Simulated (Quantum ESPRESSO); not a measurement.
## Electronic-structure run, with input and output: TaS$_{2}$ (part 1 of 2)

The run: band-structure run of TaS$_{2}$ (P-3m1, 3 atoms in the cell). Method and program: Kohn-Sham DFT of a periodic cell, RPBE, PseudoDojo 0.4.1 SR PBE standard, no spin polarisation (Quantum ESPRESSO 7.5).

The structure derives from an entry of the Crystallography Open Database.

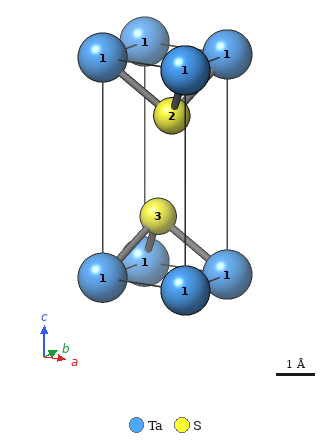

*The structure as given in the input (ball-and-stick view of the cell of the calculation, seen slightly off an axis; atoms are numbered from 1 in the order of the input).*

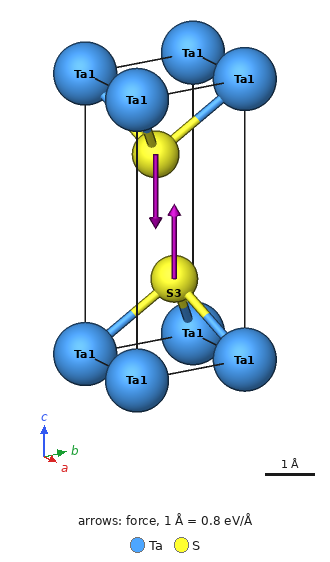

*Forces on the atoms as pink arrows (ball-and-stick view of the cell of the calculation, seen slightly off an axis; atoms are numbered from 1 in the order of the input).*

The largest act on S2, S3 (1.26 eV/Å). The geometry is not a stationary point of this energy.

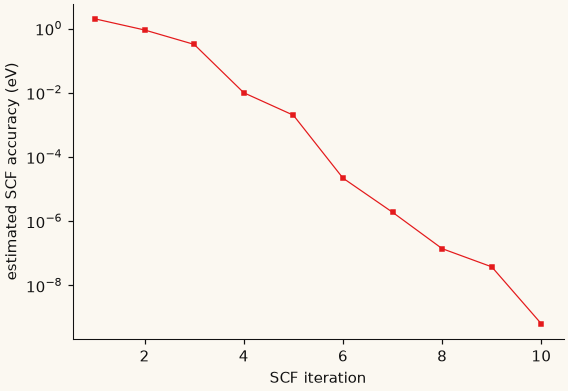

*Convergence of the self-consistent field: estimated SCF accuracy against the iteration.*

The field takes 10 iterations in all.

The input that produced these results follows, with the program's output.

**Input file**
```
&CONTROL
  calculation = 'scf'
  prefix = 'pwscf'
  outdir = './tmp'
  pseudo_dir = './pseudo'
  tprnfor = .true.
  tstress = .true.
  disk_io = 'low'
/
&SYSTEM
  ibrav = 0
  nat = 3
  ntyp = 2
  ecutwfc = 58
  nbnd = 19
  input_dft = 'rpbe'
  occupations = 'smearing'
  smearing = 'fd'
  degauss = 0.00367493
/
&ELECTRONS
  conv_thr = 6d-10
  electron_maxstep = 120
  mixing_beta = 0.5
/
ATOMIC_SPECIES
Ta   180.9479 Ta.upf
S     32.0600 S.upf
CELL_PARAMETERS angstrom
   3.3500000000    0.0000000000    0.0000000000
  -1.6750000000    2.9011851027    0.0000000000
   0.0000000000    0.0000000000    5.8600000000
ATOMIC_POSITIONS crystal
Ta     0.0000000000    0.0000000000    0.0000000000
S      0.6666666667    0.3333333333    0.7500000000
S      0.3333333333    0.6666666667    0.2500000000
K_POINTS automatic
9 9 5 0 0 0
```

**File bands.in**
```
&CONTROL
  calculation = 'bands'
  prefix = 'pwscf'
  outdir = './tmp'
  pseudo_dir = './pseudo'
  disk_io = 'low'
  verbosity = 'high'
/
&SYSTEM
  ibrav = 0
  nat = 3
  ntyp = 2
  ecutwfc = 58
  nbnd = 19
  input_dft = 'rpbe'
  occupations = 'smearing'
  smearing = 'fd'
  degauss = 0.00367493
/
&ELECTRONS
  conv_thr = 1d-08
  electron_maxstep = 120
  mixing_beta = 0.5
  diago_full_acc = .true.
/
ATOMIC_SPECIES
Ta   180.9479 Ta.upf
S     32.0600 S.upf
CELL_PARAMETERS angstrom
   3.3500000000    0.0000000000    0.0000000000
  -1.6750000000    2.9011851027    0.0000000000
   0.0000000000    0.0000000000    5.8600000000
ATOMIC_POSITIONS crystal
Ta     0.0000000000    0.0000000000    0.0000000000
S      0.6666666667    0.3333333333    0.7500000000
S      0.3333333333    0.6666666667    0.2500000000
K_POINTS crystal
60
 0.0000000000  0.0000000000  0.0000000000 1
 0.0625000000  0.0000000000  0.0000000000 1
 0.1250000000  0.0000000000  0.0000000000 1
 0.1875000000  0.0000000000  0.0000000000 1
 0.2500000000  0.0000000000  0.0000000000 1
 0.3125000000  0.0000000000  0.0000000000 1
 0.3750000000  0.0000000000  0.0000000000 1
 0.4375000000  0.0000000000  0.0000000000 1
 0.5000000000  0.0000000000  0.0000000000 1
 0.4583333333  0.0833333333  0.0000000000 1
 0.4166666667  0.1666666667  0.0000000000 1
 0.3750000000  0.2500000000  0.0000000000 1
 0.3333333333  0.3333333333  0.0000000000 1
 0.2962962963  0.2962962963  0.0000000000 1
 0.2592592593  0.2592592593  0.0000000000 1
 0.2222222222  0.2222222222  0.0000000000 1
 0.1851851852  0.1851851852  0.0000000000 1
 0.1481481481  0.1481481481  0.0000000000 1
 0.1111111111  0.1111111111  0.0000000000 1
 0.0740740741  0.0740740741  0.0000000000 1
 0.0370370370  0.0370370370  0.0000000000 1
 0.0000000000  0.0000000000  0.0000000000 1
 0.0000000000  0.0000000000  0.1250000000 1
 0.0000000000  0.0000000000  0.2500000000 1
 0.0000000000  0.0000000000  0.3750000000 1
 0.0000000000  0.0000000000  0.5000000000 1
 0.0625000000  0.0000000000  0.5000000000 1
 0.1250000000  0.0000000000  0.5000000000 1
 0.1875000000  0.0000000000  0.5000000000 1
 0.2500000000  0.0000000000  0.5000000000 1
 0.3125000000  0.0000000000  0.5000000000 1
 0.3750000000  0.0000000000  0.5000000000 1
 0.4375000000  0.0000000000  0.5000000000 1
 0.5000000000  0.0000000000  0.5000000000 1
 0.4666666667  0.0666666667  0.5000000000 1
 0.4333333333  0.1333333333  0.5000000000 1
 0.4000000000  0.2000000000  0.5000000000 1
 0.3666666667  0.2666666667  0.5000000000 1
 0.3333333333  0.3333333333  0.5000000000 1
 0.3030303030  0.3030303030  0.5000000000 1
 0.2727272727  0.2727272727  0.5000000000 1
 0.2424242424  0.2424242424  0.5000000000 1
 0.2121212121  0.2121212121  0.5000000000 1
 0.1818181818  0.1818181818  0.5000000000 1
 0.1515151515  0.1515151515  0.5000000000 1
 0.1212121212  0.1212121212  0.5000000000 1
 0.0909090909  0.0909090909  0.5000000000 1
 0.0606060606  0.0606060606  0.5000000000 1
 0.0303030303  0.0303030303  0.5000000000 1
 0.0000000000  0.0000000000  0.5000000000 1
 0.5000000000  0.0000000000  0.5000000000 1
 0.5000000000  0.0000000000  0.3750000000 1
 0.5000000000  0.0000000000  0.2500000000 1
 0.5000000000  0.0000000000  0.1250000000 1
 0.5000000000  0.0000000000  0.0000000000 1
 0.3333333333  0.3333333333  0.0000000000 1
 0.3333333333  0.3333333333  0.1250000000 1
 0.3333333333  0.3333333333  0.2500000000 1
 0.3333333333  0.3333333333  0.3750000000 1
 0.3333333333  0.3333333333  0.5000000000 1
```

Command:
```bash
OMP_NUM_THREADS=1 pw.x -in pw.in > pw.out
OMP_NUM_THREADS=1 pw.x -in bands.in > bands.out
```

**What the program printed**
```
This program is part of the open-source Quantum ESPRESSO suite
     for quantum simulation of materials; please cite
         "P. Giannozzi et al., J. Phys.:Condens. Matter 21 395502 (2009);
         "P. Giannozzi et al., J. Phys.:Condens. Matter 29 465901 (2017);
         "P. Giannozzi et al., J. Chem. Phys. 152 154105 (2020);
          URL
     in publications or presentations arising from this work. More details at

     IMPORTANT: XC functional enforced from input :
     Exchange-correlation= RPBE
                           (   1   4  44   4   0   0   0)
     Any further DFT definition will be discarded
     Please, verify this is what you really want

     Message from routine setup:
     using ibrav=0 with symmetry is DISCOURAGED, use correct ibrav instead

     G-vector sticks info
     --------------------
     sticks:   dense  smooth     PW     G-vecs:    dense   smooth      PW
     Sum         649     649    199                22937    22937    3755

     Using Slab Decomposition

     bravais-lattice index     =            0
     lattice parameter (alat)  =       6.3306  a.u.
     unit-cell volume          =     384.3390 (a.u.)^3
     number of atoms/cell      =            3
     number of atomic types    =            2
     number of electrons       =        25.00
     number of Kohn-Sham states=           19
     kinetic-energy cutoff     =      58.0000  Ry
     charge density cutoff     =     232.0000  Ry
     scf convergence threshold =      6.0E-10
     mixing beta               =       0.5000
     number of iterations used =            8  plain     mixing
     Exchange-correlation= RPBE
                           (   1   4  44   4   0   0   0)

     celldm(1)=   6.330583  celldm(2)=   0.000000  celldm(3)=   0.000000
     celldm(4)=   0.000000  celldm(5)=   0.000000  celldm(6)=   0.000000

     crystal axes: (cart. coord. in units of alat)
               a(1) = (   1.000000   0.000000   0.000000 )
               a(2) = (  -0.500000   0.866025   0.000000 )
               a(3) = (   0.000000   0.000000   1.749254 )

     reciprocal axes: (cart. coord. in units 2 pi/alat)
               b(1) = (  1.000000  0.577350 -0.000000 )
               b(2) = (  0.000000  1.154701  0.000000 )
               b(3) = (  0.000000 -0.000000  0.571672 )

     PseudoPot. # 1 for Ta read from file:
     Ta.upf
     Pseudo is Norm-conserving + core correction, Zval = 13.0
     Generated using ONCVPSP code by D. R. Hamann
     Using radial grid of 1450 points,  8 beta functions with:
                l(1) =   0
                l(2) =   0
                l(3) =   1
                l(4) =   1
                l(5) =   2
                l(6) =   2
                l(7) =   3
                l(8) =   3

     PseudoPot. # 2 for S  read from file:
     S.upf
     Pseudo is Norm-conserving + core correction, Zval =  6.0
     Generated using ONCVPSP code by D. R. Hamann
     Using radial grid of 1146 points,  6 beta functions with:
                l(1) =   0
                l(2) =   0
                l(3) =   1
                l(4) =   1
                l(5) =   2
                l(6) =   2

     atomic species   valence    mass     pseudopotential
     Ta               13.00   180.94790     Ta( 1.00)
     S                 6.00    32.06000     S ( 1.00)

     12 Sym. Ops., with inversion, found

   Cartesian axes

     site n.     atom                  positions (alat units)
         1        Ta     tau(   1) = (   0.0000000   0.0000000   0.0000000  )
         2        S      tau(   2) = (   0.5000000   0.2886751   1.3119403  )
         3        S      tau(   3) = (  -0.0000000   0.5773503   0.4373134  )

     number of k points=    50  Fermi-Dirac smearing, width (Ry)=  0.0037
                       cart. coord. in units 2pi/alat
        k(    1) = (   0.0000000   0.0000000   0.0000000), wk =   0.0049383
        k(    2) = (   0.0000000   0.0000000   0.1143345), wk =   0.0098765
        k(    3) = (   0.0000000   0.0000000   0.2286689), wk =   0.0098765
        k(    4) = (   0.0000000   0.1283001   0.0000000), wk =   0.0296296
        k(    5) = (   0.0000000   0.1283001   0.1143345), wk =   0.0296296
        k(    6) = (   0.0000000   0.1283001   0.2286689), wk =   0.0296296
        k(    7) = (   0.0000000   0.2566001   0.0000000), wk =   0.0296296
        k(    8) = (   0.0000000   0.2566001   0.1143345), wk =   0.0296296
        k(    9) = (   0.0000000   0.2566001   0.2286689), wk =   0.0296296
        k(   10) = (   0.0000000   0.3849002   0.0000000), wk =   0.0296296
        k(   11) = (   0.0000000   0.3849002   0.1143345), wk =   0.0296296
        k(   12) = (   0.0000000   0.3849002   0.2286689), wk =   0.0296296
        k(   13) = (   0.0000000   0.5132002   0.0000000), wk =   0.0296296
        k(   14) = (   0.0000000   0.5132002   0.1143345), wk =   0.0296296
        k(   15) = (   0.0000000   0.5132002   0.2286689), wk =   0.0296296
        k(   16) = (   0.1111111   0.1924501   0.0000000), wk =   0.0296296
        k(   17) = (   0.1111111   0.1924501   0.1143345), wk =   0.0592593
        k(   18) = (   0.1111111   0.1924501   0.2286689), wk =   0.0592593
        k(   19) = (   0.1111111   0.3207501   0.0000000), wk =   0.0592593
        k(   20) = (   0.1111111   0.3207501   0.1143345), wk =   0.0592593
        k(   21) = (   0.1111111   0.3207501   0.2286689), wk =   0.0592593
        k(   22) = (   0.1111111   0.4490502   0.0000000), wk =   0.0592593
        k(   23) = (   0.1111111   0.4490502   0.1143345), wk =   0.0592593
        k(   24) = (   0.1111111   0.4490502   0.2286689), wk =   0.0592593
        k(   25) = (   0.1111111   0.5773503   0.0000000), wk =   0.0296296
        k(   26) = (   0.1111111   0.5773503   0.1143345), wk =   0.0592593
        k(   27) = (   0.1111111   0.5773503   0.2286689), wk =   0.0592593
        k(   28) = (   0.2222222   0.3849002   0.0000000), wk =   0.0296296
        k(   29) = (   0.2222222   0.3849002   0.1143345), wk =   0.0592593
        k(   30) = (   0.2222222   0.3849002   0.2286689), wk =   0.0592593
        k(   31) = (   0.2222222   0.5132002   0.0000000), wk =   0.0592593
        k(   32) = (   0.2222222   0.5132002   0.1143345), wk =   0.0592593
        k(   33) = (   0.2222222   0.5132002   0.2286689), wk =   0.0592593
        k(   34) = (   0.3333333   0.5773503   0.0000000), wk =   0.0098765
        k(   35) = (   0.3333333   0.5773503   0.1143345), wk =   0.0197531
        k(   36) = (   0.3333333   0.5773503   0.2286689), wk =   0.0197531
        k(   37) = (   0.0000000   0.1283001  -0.1143345), wk =   0.0296296
        k(   38) = (   0.0000000   0.1283001  -0.2286689), wk =   0.0296296
        k(   39) = (   0.0000000   0.2566001  -0.1143345), wk =   0.0296296
        k(   40) = (   0.0000000   0.2566001  -0.2286689), wk =   0.0296296
        k(   41) = (   0.0000000   0.3849002  -0.1143345), wk =   0.0296296
        k(   42) = (   0.0000000   0.3849002  -0.2286689), wk =   0.0296296
        k(   43) = (   0.0000000   0.5132002  -0.1143345), wk =   0.0296296
        k(   44) = (   0.0000000   0.5132002  -0.2286689), wk =   0.0296296
        k(   45) = (  -0.1111111   0.3207501  -0.1143345), wk =   0.0592593
        k(   46) = (  -0.1111111   0.3207501  -0.2286689), wk =   0.0592593
        k(   47) = (  -0.1111111   0.4490502  -0.1143345), wk =   0.0592593
        k(   48) = (  -0.1111111   0.4490502  -0.2286689), wk =   0.0592593
        k(   49) = (  -0.2222222   0.5132002  -0.1143345), wk =   0.0592593
        k(   50) = (  -0.2222222   0.5132002  -0.2286689), wk =   0.0592593

     Dense  grid:    22937 G-vectors     FFT dimensions: (  32,  32,  54)

     Initial potential from superposition of free atoms

     starting charge      24.9990, renormalised to      25.0000
     Starting wfcs are   18 randomized atomic wfcs +    1 random wfcs

     Self-consistent Calculation

     iteration #  1     ecut=    58.00 Ry     beta= 0.50
     Davidson diagonalization with overlap
     ethr =  1.00E-02,  avg # of iterations =  5.1

     Threshold (ethr) on eigenvalues was too large:
     Diagonalizing with lowered threshold

     Davidson diagonalization with overlap
     ethr =  5.46E-04,  avg # of iterations =  2.1

     total energy              =    -174.61795502 Ry
     estimated scf accuracy    <       0.14435699 Ry

     iteration #  2     ecut=    58.00 Ry     beta= 0.50
     Davidson diagonalization with overlap
     ethr =  5.77E-04,  avg # of iterations =  2.0

     total energy              =    -174.63205388 Ry
     estimated scf accuracy    <       0.06580990 Ry

     iteration #  3     ecut=    58.00 Ry     beta= 0.50
     Davidson diagonalization with overlap
     ethr =  2.63E-04,  avg # of iterations =  2.4

     total energy              =    -174.64865095 Ry
     estimated scf accuracy    <       0.02346380 Ry

     iteration #  4     ecut=    58.00 Ry     beta= 0.50
     Davidson diagonalization with overlap
     ethr =  9.39E-05,  avg # of iterations =  1.6

     total energy              =    -174.65168879 Ry
     estimated scf accuracy    <       0.00076944 Ry

     iteration #  5     ecut=    58.00 Ry     beta= 0.50
     Davidson diagonalization with overlap
     ethr =  3.08E-06,  avg # of iterations =  5.8

     total energy              =    -174.65177426 Ry
     estimated scf accuracy    <       0.00014515 Ry

     iteration #  6     ecut=    58.00 Ry     beta= 0.50
     Davidson diagonalization with overlap
     ethr =  5.81E-07,  avg # of iterations =  1.8

     total energy              =    -174.65180271 Ry
     estimated scf accuracy    <       0.00000159 Ry

     iteration #  7     ecut=    58.00 Ry     beta= 0.50
     Davidson diagonalization with overlap
     ethr =  6.35E-09,  avg # of iterations =  3.7

     total energy              =    -174.65180365 Ry
     estimated scf accuracy    <       0.00000014 Ry

     iteration #  8     ecut=    58.00 Ry     beta= 0.50
     Davidson diagonalization with overlap
     ethr =  5.70E-10,  avg # of iterations =  2.4

     total energy              =    -174.65180371 Ry
     estimated scf accuracy    <       0.00000001 Ry

     iteration #  9     ecut=    58.00 Ry     beta= 0.50
     Davidson diagonalization with overlap
     ethr =  4.66E-11,  avg # of iterations =  2.4

     total energy              =    -174.65180372 Ry
     estimated scf accuracy    <          2.8E-09 Ry

     iteration # 10     ecut=    58.00 Ry     beta= 0.50
     Davidson diagonalization with overlap
     ethr =  1.13E-11,  avg # of iterations =  2.1

     End of self-consistent calculation

          k = 0.0000 0.0000 0.0000 (  2901 PWs)   bands (ev):
```

Time and hardware: the RPBE band structure behind this (3 atoms in its input) took 63 s of wall time on one thread of Arm Neoverse V2. The host was shared with other jobs.
